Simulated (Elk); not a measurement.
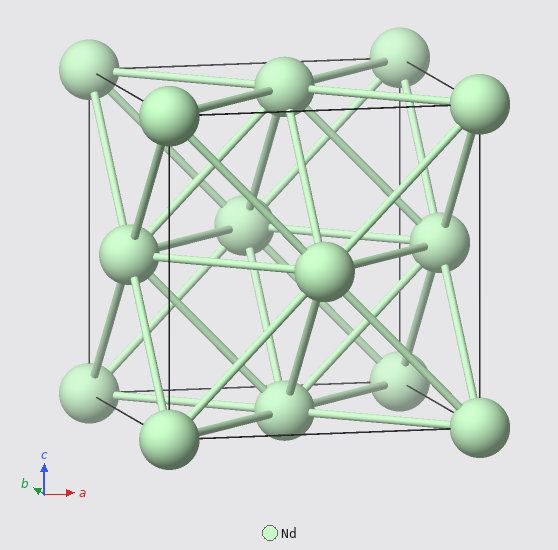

We look at a ball-and-stick model of the crystal slightly off an axis. One drawn cell (a repeat of the simulation cell) is framed, with atoms on its boundary repeated.

Unit-cell dimensions: a = 5.106 Å, b = 5.106 Å, c = 5.210 Å, α = 90.00°, β = 90.00°, γ = 90.00°.

Treated as bonds: Nd–Nd up to 4.04 Å (cut-off distances).

**How many atoms count towards one cell?**

4 (neodymium), counting shared atoms by their share.

**Describe the connectivity.**

The bonds build a three-dimensional framework.

**What is the undistorted parent?**

Strictly the space group is I4/mmm (No. 139, within 0.01 Å). It is a distorted form of a face-centred cubic structure, space group Fm-3m (No. 225) within 0.25 Å: face-centred cubic (Cu type).

The cell started as a structure listed in the Materials Project. The cell was then strained or its atoms displaced on purpose. An electronic-structure calculation with Elk was run on it.

The Elk run behind this took 3.2 min on one thread (processor not recorded).
